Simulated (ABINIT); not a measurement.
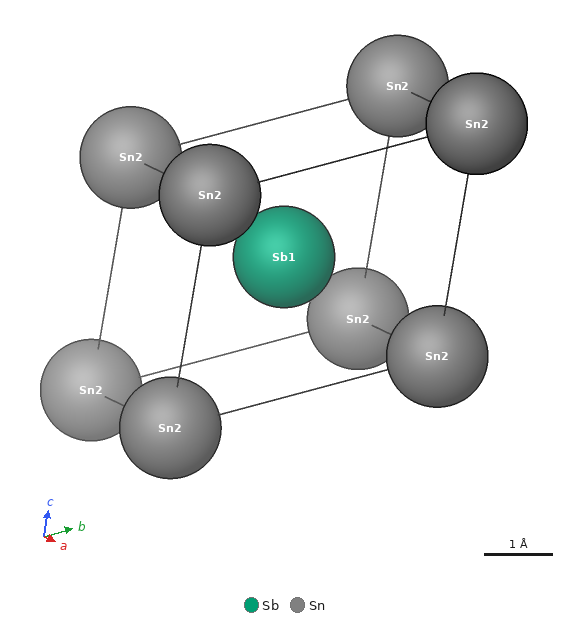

The structure (spheres-only view of the reduced cell, seen slightly off an axis; atoms are numbered from 1 in the order of the input).

# Run report: SnSb, band-structure run (part 1 of 2)

- system: SnSb (R-3m, 2 atoms in the cell)
- method: Kohn-Sham DFT of a periodic cell, LDA, JTH PAW LDA v2.0, no spin polarisation (ABINIT 10.8.3)

The structure derives from an entry of the Crystallography Open Database.

What the program printed:
```
.Version 10.8.3 of ABINIT
 DATASET    1 : space group R-3 m (#166); Bravais hR (rhombohedral)
================================================================================
 Values of the parameters that define the memory need for DATASET  1.
     intxc =       0    ionmov =       0      iscf =      17    lmnmax =      18
     lnmax =       6     mgfft =      30  mpssoang =       3    mqgrid =    3001
     natom =       2  nloc_mem =       2    nspden =       1   nspinor =       1
    nsppol =       1      nsym =      12    n1xccc =       1    ntypat =       2
    occopt =       3   xclevel =       1
       mpw =        1089          nfft =       27000          nkpt =          65
 PAW method is used; the additional fine FFT grid is defined by:
   mgfftf=        45    nfftf =     91125
================================================================================
================================================================================

 DATASET    2 : space group R-3 m (#166); Bravais hR (rhombohedral)
================================================================================
 Values of the parameters that define the memory need for DATASET  2.
     intxc =       0    ionmov =       0      iscf =      -2    lmnmax =      18
     lnmax =       6     mgfft =      30  mpssoang =       3    mqgrid =    3001
     natom =       2  nloc_mem =       2    nspden =       1   nspinor =       1
    nsppol =       1      nsym =      12    n1xccc =       1    ntypat =       2
    occopt =       3   xclevel =       1
       mpw =        1090          nfft =       27000          nkpt =          14
 PAW method is used; the additional fine FFT grid is defined by:
   mgfftf=        45    nfftf =     91125
================================================================================
================================================================================

--------------------------------------------------------------------------------
------------- Echo of variables that govern the present computation ------------
--------------------------------------------------------------------------------
 -outvars: echo values of preprocessed input variables --------
            acell      1.8897261259E+00  1.8897261259E+00  1.8897261259E+00 Bohr
              amu      1.21753000E+02  1.18710000E+02
             ecut      1.50000000E+01 Hartree
           enunit           1
           getden1          0
           getden2          1
             iscf1         17
             iscf2         -2
              ixc           7
           jdtset        1    2
           kptopt1          1
           kptopt2         -2
         kptrlatt        8    0    0      0    8    0      0    0    8
          kptrlen1     6.51098237E+01
          kptrlen2     3.00000000E+01
            natom           2
            nband1         19
            nband2         23
           nbdbuf1          0
           nbdbuf2          2
           ndtset           2
           ndivsm1          0
           ndivsm2          6
            ngfft          30      30      30
          ngfftdg          45      45      45
             nkpt1         65
             nkpt2         14
            nstep         100
             nsym          12
           ntypat           2
           occopt           3
        pawecutdg      3.00000000E+01 Hartree
        prtebands           0
           prteig1          0
           prteig2          1
           prtpot1          1
           prtpot2          0
         prtvclmb1          1
         prtvclmb2          0
           prtvha1          1
           prtvha2          0
           prtvol1          0
           prtvol2         -3
            prtwf           0
            rprim      2.1534146819E+00  1.2432745463E+00  3.5737473948E+00
                      -2.1534146819E+00  1.2432745463E+00  3.5737473948E+00
                       0.0000000000E+00 -2.4865490925E+00  3.5737473948E+00
           shiftk1     0.00000000E+00  0.00000000E+00  0.00000000E+00
           shiftk2     5.00000000E-01  5.00000000E-01  5.00000000E-01
          spgroup         166
           tolvrs1     1.00000000E-09
           tolvrs2     0.00000000E+00
           tolwfr1     0.00000000E+00
           tolwfr2     1.00000000E-12
           tsmear      1.83746611E-03 Hartree
            typat      1  2
           useylm           1
           xangst      0.0000000000E+00  5.0000315008E-11  5.3606210922E+00
                       0.0000000000E+00  0.0000000000E+00  0.0000000000E+00
            xcart      0.0000000000E+00  9.4486901575E-11  1.0130105729E+01
                       0.0000000000E+00  0.0000000000E+00  0.0000000000E+00
             xred      5.0000000000E-01  5.0000000000E-01  5.0000000000E-01
                       0.0000000000E+00  0.0000000000E+00  0.0000000000E+00
            znucl       51.00000   50.00000

================================================================================

 chkinp: Checking input parameters for consistency, jdtset=   1.

 chkinp: Checking input parameters for consistency, jdtset=   2.

================================================================================
== DATASET  1 ==================================================================

--- !DatasetInfo
iteration_state: {dtset: 1, }
dimensions: {natom: 2, nkpt: 65, mband: 19, nsppol: 1, nspinor: 1, nspden: 1, mpw: 1089, }
cutoff_energies: {ecut:  15.0, pawecutdg:  30.0, }
electrons: {nelect:   2.90000000E+01, charge:   0.00000000E+00, occopt:   3.00000000E+00, tsmear:   1.83746611E-03, }
meta: {optdriver: 0, ionmov: 0, optcell: 0, iscf: 17, paral_kgb: 0, }
...

 Exchange-correlation functional for the present dataset will be:
  LDA: Perdew-Wang 92 LSD fit to Ceperley-Alder data - ixc=7
  J.P.Perdew and Y.Wang, PRB 45, 13244 (1992)

 Real(R)+Recip(G) space primitive vectors, cartesian coordinates (Bohr,Bohr^-1):
 R(1)=  4.0693640  2.3494484  6.7534038  G(1)=  0.1228693  0.0709386  0.0493578
 R(2)= -4.0693640  2.3494484  6.7534038  G(2)= -0.1228693  0.0709386  0.0493578
 R(3)=  0.0000000 -4.6988968  6.7534038  G(3)=  0.0000000 -0.1418773  0.0493578
 Unit cell volume ucvol=  3.8740607E+02 bohr^3
 Angles (23,13,12)=  5.92891996E+01  5.92891996E+01  5.92891996E+01 degrees

 Coarse grid specifications (used for wave-functions):

 getcut: wavevector=  0.0000  0.0000  0.0000  ngfft=  30  30  30
         ecut(hartree)=     15.000   => boxcut(ratio)=   2.09257

 Fine grid specifications (used for densities):

 getcut: wavevector=  0.0000  0.0000  0.0000  ngfft=  45  45  45
         ecut(hartree)=     30.000   => boxcut(ratio)=   2.16931

--- Pseudopotential description ------------------------------------------------
- pspini: atom type   1  psp file is ./Sb.LDA_PW-JTH.xml
 Pseudopotential format is: paw10
 basis_size (lnmax)=  6 (lmn_size= 18), orbitals=   0   0   1   1   2   2
 Spheres core radius: rc_sph= 2.40089151
 Shapefunction is BESSEL type: shapef(r,l)=aa(1,l)*jl(q(1,l)*r)+aa(2,l)*jl(q(2,l)*r)
 Radius for shape functions =  2.00542650
 Compensation charge density is not taken into account in XC energy/potential

- pspini: atom type   2  psp file is ./Sn.LDA_PW-JTH.xml
 Pseudopotential format is: paw10
 basis_size (lnmax)=  6 (lmn_size= 18), orbitals=   0   0   1   1   2   2
 Spheres core radius: rc_sph= 2.51086398
 Shapefunction is BESSEL type: shapef(r,l)=aa(1,l)*jl(q(1,l)*r)+aa(2,l)*jl(q(2,l)*r)
 Radius for shape functions =  1.40702157
 Compensation charge density is not taken into account in XC energy/potential

   1.40176073E+03                                ecore*ucvol(ha*bohr**3)
--------------------------------------------------------------------------------

================================================================================

--- !BeginCycle
iteration_state: {dtset: 1, }
solver: {iscf: 17, nstep: 100, nline: 4, wfoptalg: 10, }
tolerances: {tolvrs: 1.00E-09, }
...

     iter   Etot(hartree)      deltaE(h)  residm     nres2
 ETOT  1  -151.19889108003    -1.512E+02 1.830E+01 2.603E+00
 ETOT  2  -152.66992183369    -1.471E+00 7.399E-02 1.843E+00
 ETOT  3  -152.65983813029     1.008E-02 2.926E-02 4.643E-01
 ETOT  4  -152.65760719044     2.231E-03 8.149E-03 4.418E-02
 ETOT  5  -152.65735850622     2.487E-04 4.485E-03 1.164E-03
 ETOT  6  -152.65736065269    -2.146E-06 1.828E-03 1.707E-04
 ETOT  7  -152.65736043681     2.159E-07 1.293E-03 1.185E-05
 ETOT  8  -152.65736047265    -3.584E-08 3.956E-04 6.236E-07
 ETOT  9  -152.65736047130     1.353E-09 4.072E-04 1.531E-08
 ETOT 10  -152.65736047138    -8.006E-11 8.277E-05 6.518E-10

 At SCF step   10       nres2   =  6.52E-10 < tolvrs=  1.00E-09 =>converged.

 Cartesian components of stress tensor (hartree/bohr^3)
  sigma(1 1)=  7.22056719E-05  sigma(3 2)= -8.77895813E-14
  sigma(2 2)=  7.22056720E-05  sigma(3 1)=  0.00000000E+00
  sigma(3 3)=  1.00367944E-04  sigma(2 1)=  0.00000000E+00

--- !ResultsGS
iteration_state: {dtset: 1, }
comment   : Summary of ground state results
lattice_vectors:
- [  4.0693640,   2.3494484,   6.7534038, ]
- [ -4.0693640,   2.3494484,   6.7534038, ]
- [  0.0000000,  -4.6988968,   6.7534038, ]
lattice_lengths: [   8.22728,    8.22728,    8.22728, ]
lattice_angles: [ 59.289,  59.289,  59.289, ] # degrees, (23, 13, 12)
lattice_volume:   3.8740607E+02
convergence: {deltae: -8.006E-11, res2:  6.518E-10, residm:  8.277E-05, diffor: null, }
etotal    :  -1.52657360E+02
entropy   :   0.00000000E+00
fermie    :   2.27755222E-01
cartesian_stress_tensor: # hartree/bohr^3
- [  7.22056719E-05,   0.00000000E+00,   0.00000000E+00, ]
- [  0.00000000E+00,   7.22056720E-05,  -8.77895813E-14, ]
- [  0.00000000E+00,  -8.77895813E-14,   1.00367944E-04, ]
pressure_GPa:  -2.4006E+00
xred      :
- [  5.0000E-01,   5.0000E-01,   5.0000E-01, Sb]
- [  0.0000E+00,   0.0000E+00,   0.0000E+00, Sn]
cartesian_forces: # hartree/bohr
- [ -0.00000000E+00,  -0.00000000E+00,  -0.00000000E+00, ]
- [ -0.00000000E+00,  -0.00000000E+00,  -0.00000000E+00, ]
force_length_stats: {min:   0.00000000E+00, max:   0.00000000E+00, mean:   0.00000000E+00, }
...

 Integrated electronic density in atomic spheres:
 ------------------------------------------------
 Atom  Sphere_radius  Integrated_density
    1        2.40089         12.46967378
    2        2.51086         11.90425542

================================================================================

 ----iterations are completed or convergence reached----

 Mean square residual over all n,k,spin=   35.132E-08; max=  82.772E-06
 reduced coordinates (array xred) for    2 atoms
       0.500000000000      0.500000000000      0.500000000000
       0.000000000000      0.000000000000      0.000000000000
 rms dE/dt=  0.0000E+00; max dE/dt=  0.0000E+00; dE/dt below (all hartree)
    1       0.000000000000      0.000000000000      0.000000000000
    2       0.000000000000      0.000000000000      0.000000000000

 cartesian coordinates (angstrom) at end:
    1      0.00000000000000     0.00000000005000     5.36062109220000
    2      0.00000000000000     0.00000000000000     0.00000000000000

 cartesian forces (hartree/bohr) at end:
    1     -0.00000000000000    -0.00000000000000    -0.00000000000000
    2     -0.00000000000000    -0.00000000000000    -0.00000000000000
 frms,max,avg= 0.0000000E+00 0.0000000E+00   0.000E+00  0.000E+00  0.000E+00 h/b

 cartesian forces (eV/Angstrom) at end:
    1     -0.00000000000000    -0.00000000000000    -0.00000000000000
    2     -0.00000000000000    -0.00000000000000    -0.00000000000000
 frms,max,avg= 0.0000000E+00 0.0000000E+00   0.000E+00  0.000E+00  0.000E+00 e/A
 length scales=  1.889726125908  1.889726125908  1.889726125908 bohr
              =  1.000000000000  1.000000000000  1.000000000000 angstroms
 Fermi (or HOMO) energy (eV) =   6.19754   Average Vxc (eV)=  -9.87148
 Eigenvalues (   eV  ) for nkpt=  65  k points:
 kpt#   1, nband= 19, wtk=  0.00195, kpt=  0.0000  0.0000  0.0000 (reduced coord)
 -22.40400  -22.40400  -22.39547  -22.39473  -22.39473  -14.96781  -14.96781  -14.95839
 -14.95818  -14.95818   -5.51036    3.68033    5.35246    5.54580    5.54580   10.78368
  10.78369   10.84647   11.68354
 prteigrs : prtvol=0 or 1, do not print more k-points.

--- !EnergyTerms
iteration_state     : {dtset: 1, }
comment             : Components of total free energy in Hartree
kinetic             :  1.59787380071868E+01
hartree             :  4.81874117666121E+01
xc                  : -9.21334874526684E+00
Ewald energy        : -1.03178387664526E+02
psp_core            :  3.61832415956716E+00
local_psp           : -1.40407719798799E+02
PAW spherical_terms :  3.23578197458569E+01
internal            : -1.52657162529369E+02
'-kT*entropy'       : -2.14768644828290E-04
total_energy        : -1.52657377298014E+02
total_energy_eV     : -4.15401885695471E+03
...

--- !EnergyTermsDC
iteration_state     : {dtset: 1, }
comment             : '"Double-counting" decomposition of free energy'
band_energy         : -1.32555199940579E+01
Ewald energy        : -1.03178387664526E+02
psp_core            :  3.61832415956716E+00
xc_dc               : -5.00720570164717E+01
PAW spherical_terms :  1.02304948127550E+01
internal            : -1.52657145702733E+02
'-kT*entropy'       : -2.14768644828290E-04
total_energy_dc     : -1.52657360471378E+02
total_energy_dc_eV  : -4.15401839907862E+03
...

--- !EnergyTermsWithPAWCore
iteration_state     : {dtset: 1, }
comment             : 'Components of total free energy, including PAW core contributions'
Total energy        : -1.26481698897456E+04
Total energy DC     : -1.26481698729190E+04
Total energy (eV)   : -3.44174236174654E+05
Total energy DC (eV): -3.44174235716778E+05
...

 Cartesian components of stress tensor (hartree/bohr^3)
  sigma(1 1)=  7.22056719E-05  sigma(3 2)= -8.77895813E-14
  sigma(2 2)=  7.22056720E-05  sigma(3 1)=  0.00000000E+00
  sigma(3 3)=  1.00367944E-04  sigma(2 1)=  0.00000000E+00

-Cartesian components of stress tensor (GPa)         [Pressure= -2.4006E+00 GPa]
- sigma(1 1)=  2.12436421E+00  sigma(3 2)= -2.58285866E-09
- sigma(2 2)=  2.12436421E+00  sigma(3 1)=  0.00000000E+00
- sigma(3 3)=  2.95292686E+00  sigma(2 1)=  0.00000000E+00

================================================================================
== DATASET  2 ==================================================================

--- !DatasetInfo
iteration_state: {dtset: 2, }
dimensions: {natom: 2, nkpt: 14, mband: 23, nsppol: 1, nspinor: 1, nspden: 1, mpw: 1090, }
cutoff_energies: {ecut:  15.0, pawecutdg:  30.0, }
electrons: {nelect:   2.90000000E+01, charge:   0.00000000E+00, occopt:   3.00000000E+00, tsmear:   1.83746611E-03, }
meta: {optdriver: 0, ionmov: 0, optcell: 0, iscf: -2, paral_kgb: 0, }
...

 mkfilename : getden/=0, take file _DEN from output of DATASET   1.

 Exchange-correlation functional for the present dataset will be:
  LDA: Perdew-Wang 92 LSD fit to Ceperley-Alder data - ixc=7
  J.P.Perdew and Y.Wang, PRB 45, 13244 (1992)

 Real(R)+Recip(G) space primitive vectors, cartesian coordinates (Bohr,Bohr^-1):
 R(1)=  4.0693640  2.3494484  6.7534038  G(1)=  0.1228693  0.0709386  0.0493578
 R(2)= -4.0693640  2.3494484  6.7534038  G(2)= -0.1228693  0.0709386  0.0493578
 R(3)=  0.0000000 -4.6988968  6.7534038  G(3)=  0.0000000 -0.1418773  0.0493578
 Unit cell volume ucvol=  3.8740607E+02 bohr^3
 Angles (23,13,12)=  5.92891996E+01  5.92891996E+01  5.92891996E+01 degrees

 Coarse grid specifications (used for wave-functions):

 getcut: wavevector=  0.0000  0.0000  0.0000  ngfft=  30  30  30
         ecut(hartree)=     15.000   => boxcut(ratio)=   2.09257

 Fine grid specifications (used for densities):

 getcut: wavevector=  0.0000  0.0000  0.0000  ngfft=  45  45  45
         ecut(hartree)=     30.000   => boxcut(ratio)=   2.16931
--------------------------------------------------------------------------------
```

Launch command: `abinit run.abi > log 2>&1`.
